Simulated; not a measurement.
System: cubic perovskite-type NaMgF3, space group Pm-3m (No. 221), 5 atoms in the cell.

```cif
data_structure
_symmetry_space_group_name_H-M 'Pm-3m'
_symmetry_Int_Tables_number 221
_cell_length_a 3.9508
_cell_length_b 3.9508
_cell_length_c 3.9508
_cell_angle_alpha 90.000
_cell_angle_beta 90.000
_cell_angle_gamma 90.000
_cell_volume 61.67
loop_
_atom_site_label
_atom_site_type_symbol
_atom_site_symmetry_multiplicity
_atom_site_Wyckoff_symbol
_atom_site_fract_x
_atom_site_fract_y
_atom_site_fract_z
_atom_site_occupancy
Mg1 Mg 1 b 0.50000 0.50000 0.50000 1
Na1 Na 1 a 0.00000 0.00000 0.00000 1
F1 F 3 c 0.00000 0.50000 0.50000 1
```

Method: PBEsol, all-electron LAPW, no spin polarisation, no spin-orbit coupling, 7×7×7 k mesh, Fermi-Dirac smearing of 0.05 eV.

Predict the main features of the band structure and density of states. The path is Γ–X–M–Γ–R–X.

An insulator. The gap along this path is 5.84 eV and indirect, from the valence-band top at R to the conduction-band bottom at Γ; the smallest direct gap is 6.28 eV, at Γ. At M the top valence band lies only 0.01 eV lower. Three bands meet at the valence-band top at R: it is triply degenerate (spin aside). The top valence band spans 0.6 eV and the lowest conduction band 4.6 eV. The direct gaps are 9.32 eV at X, 6.28 eV at Γ and 10.25 eV at R.

LDA, GGA and most meta-GGA functionals understate gaps. NaMgF3 is cubic only at high temperature; at room temperature it is distorted.

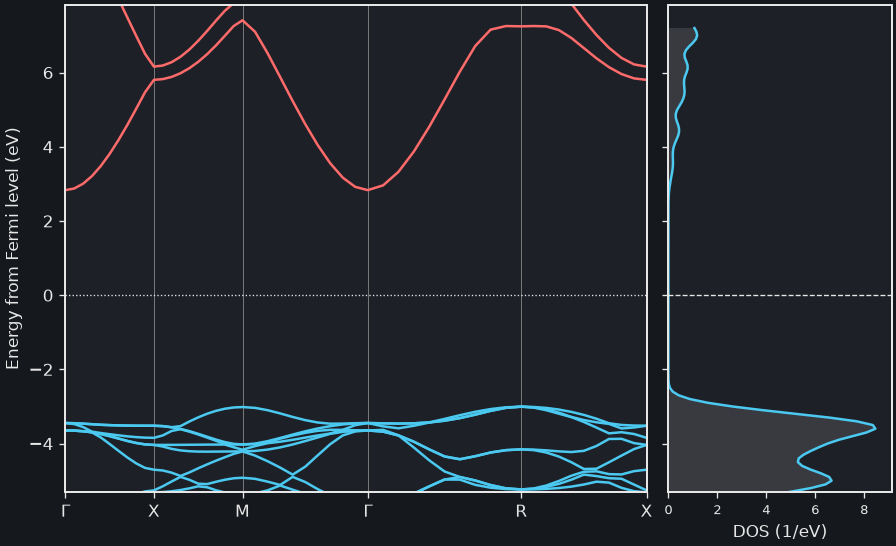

Band structure and density of states. Energies are counted from the Fermi level. The DOS curve is built from the levels of the k mesh with Gaussians 0.55 eV wide, which also blur the band edges; ripples of that width can come from the mesh.

A run of the PBEsol band structure behind this (5 atoms in its input) took 11 s of wall time on 4 threads of Intel Xeon at 2.5 GHz (Skylake/Cascade Lake), with a peak memory of 0.38 GiB. Command: `dft run input.yaml --threads 4 --pin off --max-ram 12288MiB --backend cpu --events-out ev --progress --plain --runs-dir out`. The host was shared, and the program was a development build.
